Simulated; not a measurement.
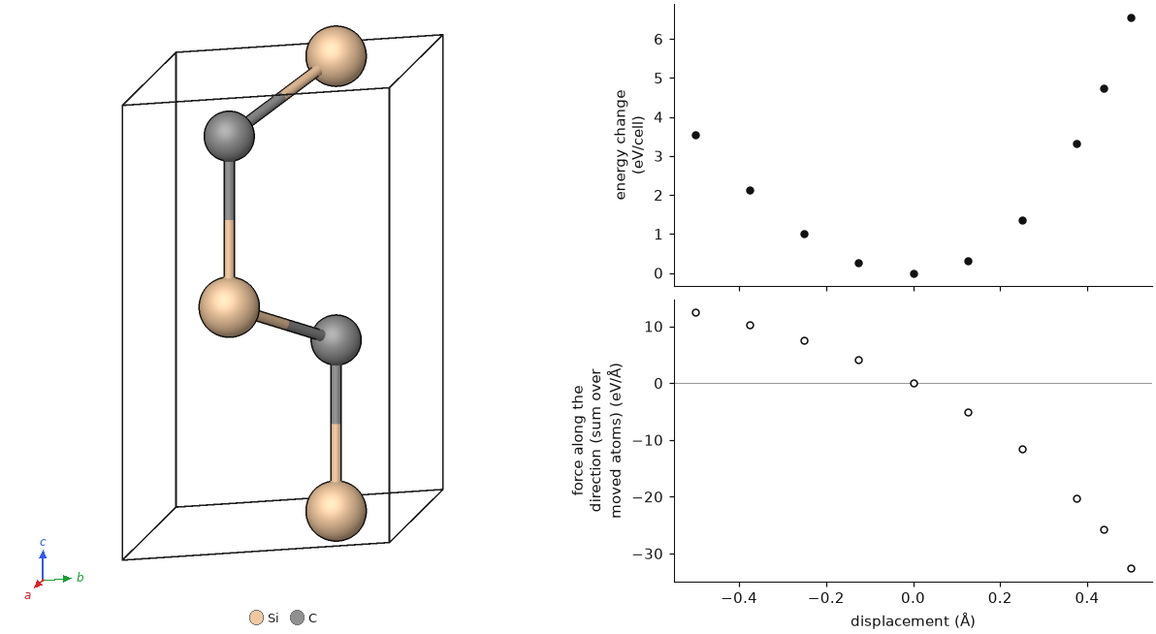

The plot gives the computed energy change and force along the direction (sum over moved atoms) against displacement for SiC, space group P6_3mc (No. 186). The cell is drawn beside the plot.

Starting cell:
```
CELL_PARAMETERS angstrom
3.09199 0.00000 0.00000
-1.54599 2.67774 0.00000
0.00000 0.00000 5.07376
ATOMIC_POSITIONS crystal
Si 0.33333 0.66667 0.00456
Si 0.66667 0.33333 0.50456
C 0.33333 0.66667 0.38044
C 0.66667 0.33333 0.88044
```

Method: all atoms of one element of a crystal moved along a line, all else fixed, by plane-wave density functional theory with PAW datasets, free energies less that of the undisturbed cell; scalar-relativistic. Level: PBE, no spin polarisation.

| setting | value |
| --- | --- |
| wave cutoff | 420 eV |
| k mesh | 12×12×6 |
| occupations | Gaussian |
| smearing width | 0.05 eV |
| k shift | (0, 0, 0) (mesh steps) |
| start | relaxed |
| moved element | Si |
| direction | (−0.8167, −0.4715, −0.3327) (Cartesian unit vector) |

Q: Does the undistorted structure sit at the bottom of the curve?

A: Yes: the energy rises on both sides of the starting structure, which is therefore a minimum along this path.

Q: How does the force along the direction (sum over moved atoms) vary with displacement?

A: It falls from 12.4 eV/Å at displacement −0.5000 Å to −32.6 eV/Å at 0.5000 Å, and changes sign near 0.00 Å.

The computed values:

| displacement (Å) | energy change (eV/cell) | force along the direction (sum over moved atoms) (eV/Å) |
| --- | --- | --- |
| −0.5000 | 3.55 | 12.4 |
| −0.3750 | 2.13 | 10.2 |
| −0.2500 | 1.01 | 7.5 |
| −0.1250 | 0.27 | 4.2 |
| 0.0000 | 0.00 | 0.0 |
| 0.1250 | 0.31 | −5.2 |
| 0.2500 | 1.35 | −11.6 |
| 0.3750 | 3.31 | −20.2 |
| 0.4375 | 4.74 | −25.8 |
| 0.5000 | 6.56 | −32.6 |

Run times: 10 of the runs behind this (PBE single point; inputs of 4 atoms) took 5.4 to 20 s of wall time each (median 16 s), on one thread of Intel Xeon Platinum 8259CL (Skylake/Cascade Lake). Launch command: `dft run input.yaml --threads 1 --pin off --max-ram 2560MiB --backend cpu --events-out ev --progress --plain --runs-dir out`. The hosts were shared, so the times are rough. The program was a development build.
